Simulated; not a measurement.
# AlAs: energies, forces and stress near the listed structure

A set of self-consistent runs on AlAs under distortions that keep the symmetry, other functionals, to map its energy surface near the listed cell.

Computed with an electronic-structure code (DFT PBE, scalar-relativistic, plane waves, PAW, unless a step's input says otherwise).

1 further run of the same task is left out (set aside as unsound or not needed).

## Step 1: Starting point

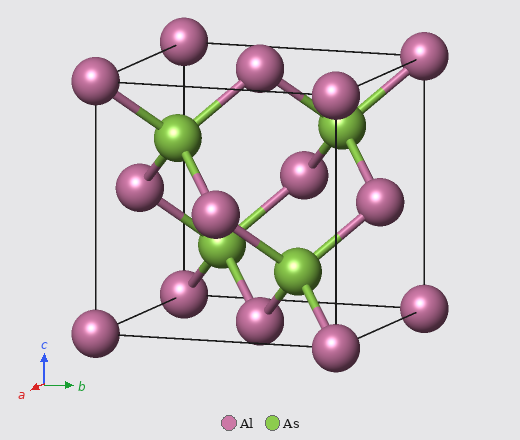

The starting structure, seen slightly off an axis (aluminium pink, arsenic green). Atoms on the faces are drawn again on the opposite ones. The cell drawn here is the conventional one.

Coordinates:

```
CELL_PARAMETERS angstrom
0.00000 2.83040 2.83040
2.83040 0.00000 2.83040
2.83040 2.83040 0.00000
ATOMIC_POSITIONS crystal
Al 0.00000 0.00000 0.00000
As 0.75000 0.75000 0.75000
```

The structure comes from the Crystallography Open Database.

## Step 2: Another functional, on a distorted cell: LDA

Against the listed cell: strain xx, yy, zz, yz, xz, xy = -3.2, -3.2, -3.2, +0.0, +0.0, +0.0 %.

input.yaml reads:

```yaml
crystal:
  lattice:
    - [0.0, 2.7405348, 2.7405348]
    - [2.7405348, 0.0, 2.7405348]
    - [2.7405348, 2.7405348, 0.0]
  atoms:
    - { symbol: Al, position: [0.0, 0.0, 0.0] }
    - { symbol: As, position: [0.75, 0.75, 0.75] }
basis:
  ecutwfc: 420
kpoints:
  mp_grid: { grid: [8, 8, 8] }
hamiltonian:
  xc: lda
scf:
  occupations: { method: gaussian, width: 0.02 }
output:
  forces: true
  stress: true
  eigenvalues: true
```

Run with:

```sh
$ dft run input.yaml --threads 1 --pin off --max-ram 1331MiB --backend cpu --events-out ev --progress --plain --runs-dir out
```

Output (excerpt; [...] marks lines left out):

```text
Warning: RAYON_NUM_THREADS=1 ignored (pool sized by the plan → 1); use --threads N
[...]
Pseudopotentials: kind: paw
Pseudopotential: Al, paw, valence charge 3, recommended cutoff 420 eV (normal), Al.paw
Pseudopotential: As, paw, valence charge 15, recommended cutoff 420 eV (normal), As.paw
Functional definition: SPW92
[...]
Crystal: 2 atoms, lattice volume = 41.166 Å³
Basis set: ecut = 420 eV, 821 PW (Γ)
Bands: 13, of which v1, the nominal top of the filled ones, is band 9 counted from 1 (8 counted from 0)
Symmetry: 24 space group operations
Space group: F-43m (ITA 216), of the structure as read, at distance tolerance 3.5e-5 Å
k-points: 29 of 512 (time reversal used)
[...]
SCF iter   1: F=—  HF=-5287.419575 eV  |F-HF|=—  |Δ(HF+E_count)|=         —  Δρ=3.97e-3  dr2=2.86e-3  ethr=1.77e-3  ⟨swp⟩=6.0  Hψ=2366  notcnv=0
[...]
SCF iter   6: F=-5287.418617 eV  HF=-5287.418617 eV  |F-HF|=4.71e-10  |Δ(HF+E_count)|=   3.56e-8  Δρ=2.29e-6  dr2=9.36e-10  ethr=6.55e-11  ⟨swp⟩=1.7  Hψ=1203  notcnv=0
[...]
SCF converged after 6 iterations
Free energy (F): -5287.418617 eV
[...]
E sigma→0 (E₀):  -5287.418617 eV
Fermi energy:    7.815770 eV
[...]
--- Forces (eV/Å), atoms counted from 1 ---
  atom   1  Al    -0.00000000     0.00000000     0.00000000
  atom   2  As     0.00000000    -0.00000000     0.00000000
[...]
--- Stress (GPa, compression-positive) ---
        7.153062       0.000000      -0.000000
        0.000000       7.153062       0.000000
       -0.000000       0.000000       7.153062
  P = ⅓ Tr σ = 7.1531 GPa (71.531 kbar)
--- Band table (eV; the first three rows and the last of 29) ---
  k-point 0: bands = ["-27.3063", "-27.3063", "-27.3063", "-27.2913", "-27.2913", "-5.2516", "7.2264", "7.2264", "7.2264", "9.8576", "11.6649", "11.6649", "11.6649"]
[...]
```

It took 3.2 s on 1 thread of an x86-64 CPU, shared host; peak memory 0.31 GiB.

## Step 3: Changing settings: occupations.width 0.3

Edit input.yaml of step 2 so:

```diff
@@ -15,6 +15,6 @@
 scf:
-  occupations: { method: gaussian, width: 0.02 }
+  occupations: { method: gaussian, width: 0.3 }
 output:
   forces: true
+  eigenvalues: true
   stress: true
-  eigenvalues: true
```

Run with:

```sh
$ dft run input.yaml --threads 1 --pin off --max-ram 1331MiB --backend cpu --events-out ev --progress --plain --runs-dir out
```

Output:

```text
Warning: RAYON_NUM_THREADS=1 ignored (pool sized by the plan → 1); use --threads N
Engine: dft, x86_64-unknown-linux-gnu
[... 4 set-up lines as earlier in the session ...]
  exchange = slater_x
  correlation = pw_c
Crystal: 2 atoms, lattice volume = 41.166 Å³
Basis set: ecut = 420 eV, 821 PW (Γ)
Bands: 13, of which v1, the nominal top of the filled ones, is band 9 counted from 1 (8 counted from 0)
[... 2 set-up lines as earlier in the session ...]
k-points: 29 of 512 (time reversal used)
Non-local potential: Al, projectors of the file, l = 0: 2, l = 1: 2, l = 2: 1
Non-local potential: As, projectors of the file, l = 0: 2, l = 1: 2, l = 2: 3, l = 3: 1
PAW form: soft (Blöchl's): semilocal exchange-correlation on the pseudo side does not see the compensation charge
PAW frozen core: Al, regenerated for the run's functional, and the local potential with it (the file was generated under x = pbe(κ = 0.804, μ = 0.2195149727645171), c = pbe(β = 0.06672455060314922))
PAW frozen core: As, regenerated for the run's functional, and the local potential with it (the file was generated under x = pbe(κ = 0.804, μ = 0.2195149727645171), c = pbe(β = 0.06672455060314922))
PAW one-centre angular grid: Al, 110 points (default); XC on 64 Gauss nodes
PAW one-centre angular grid: As, 590 points (default); XC on 64 Gauss nodes
Initial density: superposition of atomic densities (neutral atoms: chi_scale 0, normalization atom), corrected by the library's trained network
Initial wavefunctions: pseudopotential atomic-orbital guess
Functional: x = slater, c = lda
SCF iter   1: F=—  HF=-5287.419520 eV  |F-HF|=—  |Δ(HF+E_count)|=         —  Δρ=3.97e-3  dr2=2.87e-3  ethr=1.77e-3  ⟨swp⟩=5.0  Hψ=2079  notcnv=0
preconditioner: auto → none  [insulator: Δε(μ)=1.182 eV  Ē_g=10.387 eV  σ=0.300 eV  W_gap=0.99  n_scr=14 (ndim 8)  ℏωp=16.4 eV  f_vac=0.000  D(μ)=0.00/eV (n_scr^D=0)  ε∞_Penn≈3.5]
SCF iter   2: F=—  HF=-5287.418721 eV  |F-HF|=—  |Δ(HF+E_count)|=   8.00e-4  Δρ=1.94e-3  dr2=6.50e-4  ethr=1.59e-5  ⟨swp⟩=1.5  Hψ=681  notcnv=0
SCF iter   3: F=—  HF=-5287.418624 eV  |F-HF|=—  |Δ(HF+E_count)|=   9.64e-5  Δρ=1.36e-4  dr2=5.42e-6  ethr=3.61e-6  ⟨swp⟩=2.0  Hψ=551  notcnv=0
SCF iter   4: F=—  HF=-5287.418625 eV  |F-HF|=—  |Δ(HF+E_count)|=   1.01e-6  Δρ=6.48e-5  dr2=2.38e-6  ethr=3.01e-8  ⟨swp⟩=2.0  Hψ=638  notcnv=0
SCF iter   5: F=—  HF=-5287.418622 eV  |F-HF|=—  |Δ(HF+E_count)|=   3.57e-6  Δρ=7.56e-6  dr2=1.34e-8  ethr=1.32e-8  ⟨swp⟩=2.0  Hψ=638  notcnv=0
SCF iter   6: F=-5287.418622 eV  HF=-5287.418622 eV  |F-HF|=1.66e-10  |Δ(HF+E_count)|=   4.90e-8  Δρ=2.06e-6  dr2=8.29e-10  ethr=7.47e-11  ⟨swp⟩=4.1  Hψ=1193  notcnv=0
SCF 1 converged in 6 iterations: F = -5287.418622 eV  dr2 = 8.29e-10
SCF converged after 6 iterations
Free energy (F): -5287.418622 eV
Harris-Foulkes:  -5287.418622 eV  (|F-HF|=1.66e-10)
Internal energy: -5287.418568 eV  (E = F + TS)
E sigma→0 (E₀):  -5287.418595 eV
Entropy (-TS):   -0.000054 eV (-0.027 meV/atom)
Fermi energy:    7.830604 eV
--- Per-component energies (eV) ---
  E_band       = -254.652944
  E_kinetic    = 130.327160
  E_local      = -2046.687272  (includes V_loc(G=0)·N_el)
  E_nonlocal   = -653.757870
  E_hartree    = 1102.037900
  E_xc         = -119.816899
  E_vxc        = -110.844639  (∫ρ·V_xc dr)
  E_paw        = -2197.561590  (= ΣΔE_a)
  E_vpaw       = 222.233589  (= ΣTr[D̂ρ^β])
  E_aug_tail   = 0.000004  (compensation charges beyond the density's cutoff)
  E_ewald      = -1504.090946
  E_core_change = 2.130947  (= ΣΔE_core)
  E_smearing   = -0.000054  (= −TS)
  E_closure    = 0.000000  (closes the sum)
  Σ components = -5287.418622   (vs F -5287.418622, Δ=0.00e0)
--- Forces (eV/Å), atoms counted from 1 ---
  atom   1  Al    -0.00000000     0.00000000     0.00000000
  atom   2  As     0.00000000    -0.00000000     0.00000000
  max |Σ_I F_I| component: 1.56e-16 eV/Å
--- Stress (GPa, compression-positive) ---
        7.152770      -0.000000      -0.000000
       -0.000000       7.152770       0.000000
       -0.000000       0.000000       7.152770
  P = ⅓ Tr σ = 7.1528 GPa (71.528 kbar)
--- Band table (eV; the first three rows and the last of 29) ---
  k-point 0: bands = ["-27.3063", "-27.3063", "-27.3063", "-27.2914", "-27.2914", "-5.2516", "7.2264", "7.2264", "7.2264", "9.8575", "11.6649", "11.6649", "11.6649"]
  k-point 1: bands = ["-27.3063", "-27.3061", "-27.3061", "-27.2914", "-27.2914", "-5.0801", "5.7531", "7.0507", "7.0507", "10.4726", "11.9706", "11.9706", "12.2089"]
  k-point 2: bands = ["-27.3061", "-27.3056", "-27.3056", "-27.2913", "-27.2913", "-4.5999", "3.6305", "6.7078", "6.7078", "10.1380", "12.2943", "12.2943", "14.1497"]
  k-point 28: bands = ["-27.3059", "-27.3052", "-27.3034", "-27.2918", "-27.2906", "-2.9344", "1.8710", "3.6534", "4.0627", "11.5192", "13.2070", "13.3049", "13.3347"]
```

Wall time 2.7 s (1 thread of an x86-64 CPU, shared host); peak memory 0.31 GiB.

| run | ending | energy change | pressure (GPa) | gap (eV) | force (eV/Å) | cycles | time |
| --- | --- | --- | --- | --- | --- | --- | --- |
| step 2 | converged | 0 | 7.2 | 1.18 | 0.00 | 6 | 3.2 s |
| variant | converged | 0.0 meV/atom (σ→0) | 7.2 | 1.18 | 0.00 | 6 | 2.7 s |

Changing the smearing leaves the energy as it was (0.0 meV/atom).

## Step 4: A change within the space group

The change: strain xx, yy, zz, yz, xz, xy = -0.9, -0.9, -0.9, +0.0, +0.0, +0.0 %.

input.yaml reads:

```yaml
crystal:
  lattice:
    - [0.0, 2.803709328, 2.803709328]
    - [2.803709328, 0.0, 2.803709328]
    - [2.803709328, 2.803709328, 0.0]
  atoms:
    - { symbol: Al, position: [0.0, 0.0, 0.0] }
    - { symbol: As, position: [0.75, 0.75, 0.75] }
basis:
  ecutwfc: 420
kpoints:
  mp_grid: { grid: [8, 8, 8] }
hamiltonian:
  xc: pbe
scf:
  occupations: { method: gaussian, width: 0.02 }
output:
  forces: true
  stress: true
  eigenvalues: true
  write_density: true
  write_potential: true
  elf: true
  volumetric_format: npy
```

Run with:

```sh
$ dft run input.yaml --threads 1 --pin off --max-ram 1331MiB --backend cpu --events-out ev --progress --plain --runs-dir out
```

Output (excerpt; [...] marks lines left out):

```text
Warning: RAYON_NUM_THREADS=1 ignored (pool sized by the plan → 1); use --threads N
[...]
[... 3 set-up lines as earlier in the session ...]
Functional definition: PBE
[...]
Crystal: 2 atoms, lattice volume = 44.079 Å³
Basis set: ecut = 420 eV, 869 PW (Γ), exchange–correlation on 54×54×54 points (8 copies of the dense FFT grid, shifted against one another)
Bands: 13, of which v1, the nominal top of the filled ones, is band 9 counted from 1 (8 counted from 0)
[... 2 set-up lines as earlier in the session ...]
k-points: 29 of 512 (time reversal used)
[...]
SCF iter   1: F=—  HF=-5394.572560 eV  |F-HF|=—  |Δ(HF+E_count)|=         —  Δρ=1.53e-3  dr2=1.84e-3  ethr=1.77e-3  ⟨swp⟩=6.0  Hψ=2363  notcnv=0
[...]
SCF iter   6: F=-5394.571948 eV  HF=-5394.571948 eV  |F-HF|=1.77e-9  |Δ(HF+E_count)|=   1.74e-8  Δρ=1.48e-6  dr2=1.01e-9  ethr=9.33e-11  ⟨swp⟩=5.0  Hψ=1971  notcnv=0
[...]
SCF converged after 6 iterations
Free energy (F): -5394.571948 eV
[...]
E sigma→0 (E₀):  -5394.571948 eV
Fermi energy:    7.379957 eV
[...]
--- Forces (eV/Å), atoms counted from 1 ---
  atom   1  Al    -0.00000000     0.00000000     0.00000000
  atom   2  As     0.00000000    -0.00000000    -0.00000000
[...]
--- Stress (GPa, compression-positive) ---
        4.940921      -0.000000      -0.000000
       -0.000000       4.940921       0.000000
       -0.000000       0.000000       4.940921
  P = ⅓ Tr σ = 4.9409 GPa (49.409 kbar)
--- Band table (eV; the first three rows and the last of 29) ---
  k-point 0: bands = ["-27.6856", "-27.6856", "-27.6856", "-27.6739", "-27.6739", "-5.3428", "6.6827", "6.6827", "6.6827", "8.9639", "11.0361", "11.0361", "11.0361"]
[...]
```

Wall time 4.6 s (1 thread of an x86-64 CPU, shared host); peak memory 0.33 GiB.

The maps below are laid out on this run's own conventional cell (a, b, c = 5.607, 5.607, 5.607 Å).

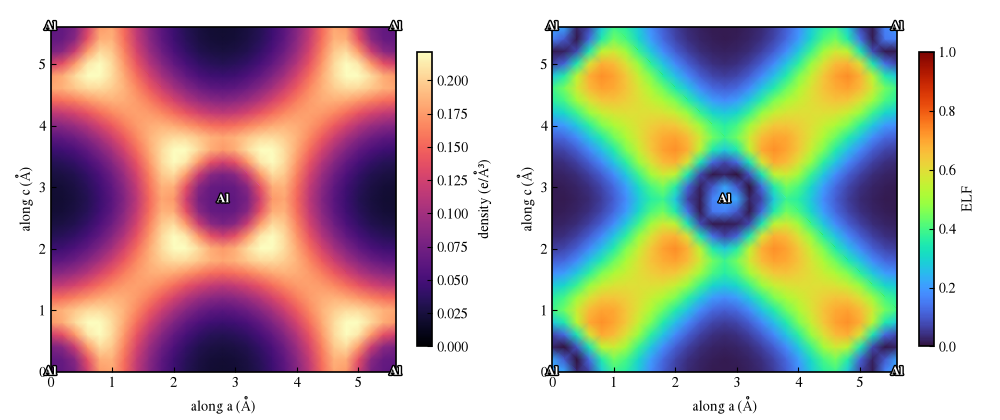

Density (left) and ELF (right) in a lattice plane of the grid's cell (edges 5.61 and 5.61 Å, at 0.000 of the third edge), which holds Al. Only atoms in the plane are labelled. Both are smooth fields of the valence electrons: close to the nuclei they are not physical.

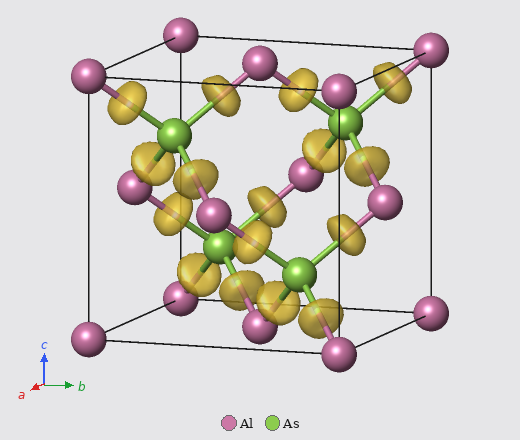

Surface of ELF = 0.85, drawn in one cell.

The highest ELF values outside the cores: 0.92 on the Al–As line, 1.0 Å from Al.

## Step 5: Changed: occupations.method tetrahedron, preconditioner none, width left out

Edit input.yaml of step 4 so:

```diff
@@ -15,10 +15,7 @@
 scf:
-  occupations: { method: gaussian, width: 0.02 }
+  occupations: { method: tetrahedron }
+  mixing: { preconditioner: none }
 output:
   forces: true
+  eigenvalues: true
   stress: true
-  eigenvalues: true
-  write_density: true
-  write_potential: true
-  elf: true
-  volumetric_format: npy
```

Run with:

```sh
$ dft run input.yaml --threads 1 --pin off --max-ram 1331MiB --backend cpu --events-out ev --progress --plain --runs-dir out
```

Output (excerpt; [...] marks lines left out):

```text
Warning: output.forces, output.stress, relax.cell or npt_langevin: where a Kohn–Sham band that disperses or a degenerate level is filled in part under the method tetrahedron, the forces or the stress that this run publishes need not agree with its energy (scf.occupations.method in the [...]
Warning: RAYON_NUM_THREADS=1 ignored (pool sized by the plan → 1); use --threads N
[...]
[... 4 set-up lines as earlier in the session ...]
[...]
Crystal: 2 atoms, lattice volume = 44.079 Å³
Basis set: ecut = 420 eV, 869 PW (Γ), exchange–correlation on 54×54×54 points (8 copies of the dense FFT grid, shifted against one another)
Bands: 13, of which v1, the nominal top of the filled ones, is band 9 counted from 1 (8 counted from 0)
[... 2 set-up lines as earlier in the session ...]
[...]
SCF iter   5: F=-5394.571948 eV  HF=-5394.571948 eV  |F-HF|=4.63e-8  |Δ(HF+E_count)|=   4.43e-8  Δρ=5.77e-6  dr2=1.68e-8  ethr=4.22e-10  ⟨swp⟩=4.0  Hψ=1224  notcnv=0
[...]
SCF converged after 5 iterations
Stability not checked: this state was not tested for a lower state beside it, because cold or Methfessel-Paxton smearing, or corrected tetrahedra, fill the levels in a way that the test cannot read (fill_not_monotonic; see scf.lower_state_search)
Free energy (F): -5394.571948 eV
[...]
E sigma→0 (E₀):  -5394.571948 eV
Fermi energy:    6.682628 eV
[...]
--- Forces (eV/Å), atoms counted from 1 ---
  atom   1  Al    -0.00000000     0.00000000     0.00000000
  atom   2  As     0.00000000    -0.00000000    -0.00000000
[...]
--- Stress (GPa, compression-positive) ---
        4.940717       0.000000      -0.000000
        0.000000       4.940717       0.000000
       -0.000000       0.000000       4.940717
  P = ⅓ Tr σ = 4.9407 GPa (49.407 kbar)
--- Band table (eV; the first three rows and the last of 29) ---
  k-point 0: bands = ["-27.6861", "-27.6861", "-27.6861", "-27.6744", "-27.6744", "-5.3428", "6.6826", "6.6826", "6.6826", "8.9639", "11.0361", "11.0361", "11.0361"]
[...]
```

It took 3 s on 1 thread of an x86-64 CPU, shared host; peak memory 0.32 GiB.

| run | ending | energy change | pressure (GPa) | gap (eV) | force (eV/Å) | cycles | time |
| --- | --- | --- | --- | --- | --- | --- | --- |
| step 4 | converged | 0 | 4.9 | 1.39 | 0.00 | 6 | 4.6 s |
| variant | converged | 0.0 meV/atom (σ→0) | 4.9 | 1.39 | 0.00 | 5 | 3 s |

Changing the smearing and mixing hardly moves the energy: 0.0 meV/atom.

## Step 6: Functional and cell changed: r2SCAN

What differs from the listed cell: strain xx, yy, zz, yz, xz, xy = +4.9, +4.9, +4.9, +0.0, +0.0, +0.0 %.

input.yaml reads:

```yaml
crystal:
  lattice:
    - [0.0, 2.969570768, 2.969570768]
    - [2.969570768, 0.0, 2.969570768]
    - [2.969570768, 2.969570768, 0.0]
  atoms:
    - { symbol: Al, position: [0.0, 0.0, 0.0] }
    - { symbol: As, position: [0.75, 0.75, 0.75] }
basis:
  ecutwfc: 500
kpoints:
  mp_grid: { grid: [8, 8, 8] }
hamiltonian:
  xc: r2scan
scf:
  occupations: { method: gaussian, width: 0.02 }
output:
  forces: true
  stress: true
  eigenvalues: true
```

Run with:

```sh
$ dft run input.yaml --threads 1 --pin off --max-ram 1331MiB --backend cpu --events-out ev --progress --plain --runs-dir out
```

Output (excerpt; [...] marks lines left out):

```text
Warning: RAYON_NUM_THREADS=1 ignored (pool sized by the plan → 1); use --threads N
[...]
[... 1 set-up line as earlier in the session ...]
Pseudopotential: Al, paw, valence charge 3, recommended cutoff 500 eV (meta_gga), Al.paw
Pseudopotential: As, paw, valence charge 15, recommended cutoff 500 eV (meta_gga), As.paw
Functional definition: r2SCAN
[...]
Crystal: 2 atoms, lattice volume = 52.373 Å³
Basis set: ecut = 500 eV, 1363 PW (Γ), exchange–correlation on 128×128×128 points (64 copies of the dense FFT grid, shifted against one another)
Bands: 13, of which v1, the nominal top of the filled ones, is band 9 counted from 1 (8 counted from 0)
[... 1 set-up line as earlier in the session ...]
Space group: F-43m (ITA 216), of the structure as read, at distance tolerance 3.7e-5 Å
k-points: 29 of 512 (time reversal used)
[...]
SCF iter   1: F=—  HF=-5406.054056 eV  |F-HF|=—  |Δ(HF+E_count)|=         —  Δρ=3.05e-3  dr2=1.06e-2  dr2_τ=5.42e-3  ethr=1.77e-3  ⟨swp⟩=6.0  Hψ=2373  notcnv=0
[...]
SCF iter   6: F=-5406.065094 eV  HF=-5406.065094 eV  |F-HF|=1.33e-8  |Δ(HF+E_count)|=   1.20e-8  Δρ=9.94e-6  dr2=4.98e-8  dr2_τ=2.43e-10  ethr=5.56e-10  ⟨swp⟩=5.0  Hψ=1665  notcnv=0
[...]
SCF converged after 6 iterations
Free energy (F): -5406.065094 eV
[...]
E sigma→0 (E₀):  -5406.065094 eV
Fermi energy:    5.447758 eV
[...]
--- Forces (eV/Å), atoms counted from 1 ---
  atom   1  Al    -0.00000000    -0.00000000     0.00000000
  atom   2  As     0.00000000     0.00000000     0.00000000
[...]
--- Stress (GPa, compression-positive) ---
       -7.668232       0.000000      -0.000000
        0.000000      -7.668232       0.000000
       -0.000000       0.000000      -7.668232
  P = ⅓ Tr σ = -7.6682 GPa (-76.682 kbar)
--- Band table (eV; the first three rows and the last of 29) ---
  k-point 0: bands = ["-30.3171", "-30.3171", "-30.3171", "-30.3084", "-30.3084", "-6.8762", "4.6855", "4.6855", "4.6855", "6.2097", "9.1317", "9.1317", "9.1317"]
[...]
```

Run time: 9.4 s. Hardware: 1 thread of an x86-64 CPU, shared host; peak memory 0.48 GiB.

[end of part 1 of 2]
